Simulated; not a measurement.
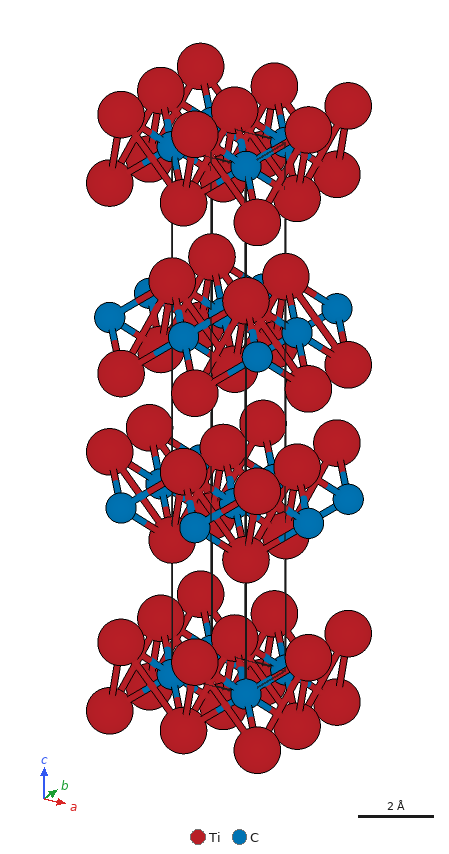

View slightly off an axis, drawn as a ball-and-stick model. The parallelepiped is the conventional unit cell. Outside the box, the atoms bonded to those within are drawn.

Ti2C, space group R-3m (No. 166), a = 3.084 Å, b = 3.084 Å, c = 14.482 Å, α = 90.00°, β = 90.00°, γ = 120.00°. The structure was taken from a structure listed in the Materials Project. Earlier steps of the study may have refined or changed the cell and positions. It went into a calculation with the program.

This one geometry was computed with an electronic-structure code (DFT, plane waves, PAW) at three levels of theory: PBE, r2SCAN and LDA.

> Which level gives the highest pressure at this volume, and what does that say about its equilibrium volume?

Highest: PBE (0.0 GPa), which points to the largest equilibrium volume. Lowest, with the smallest volume: LDA (-9.8 GPa). Levels within 0.5 GPa of each other can't be told apart.

> How does the band gap change with the level of theory?

All levels give a metal.

> Collect the results in a table.

| level | cutoff (eV) | k-mesh of the run's cell | gap (eV) | pressure (GPa) |
| --- | --- | --- | --- | --- |
| PBE | 420 | 18×18×18 | metal | 0.0 |
| r2SCAN | 500 | 18×18×18 | metal | -1.0 |
| LDA | 420 | 18×18×18 | metal | -9.8 |

Gaps are taken on the k-mesh, the band path or extra points of each run.

Wall time of the runs with 3 atoms in the input: PBE single point, 1.9 min on one thread of Intel Xeon Platinum 8259CL (Skylake/Cascade Lake); LDA single point, 2 min on one thread of Intel Xeon at 2.7 GHz; r2SCAN single point, 2.9 min on one thread of Intel Xeon at 2.7 GHz. Each time covers all that its run computed. The hosts were shared with other jobs. The program was a development build.
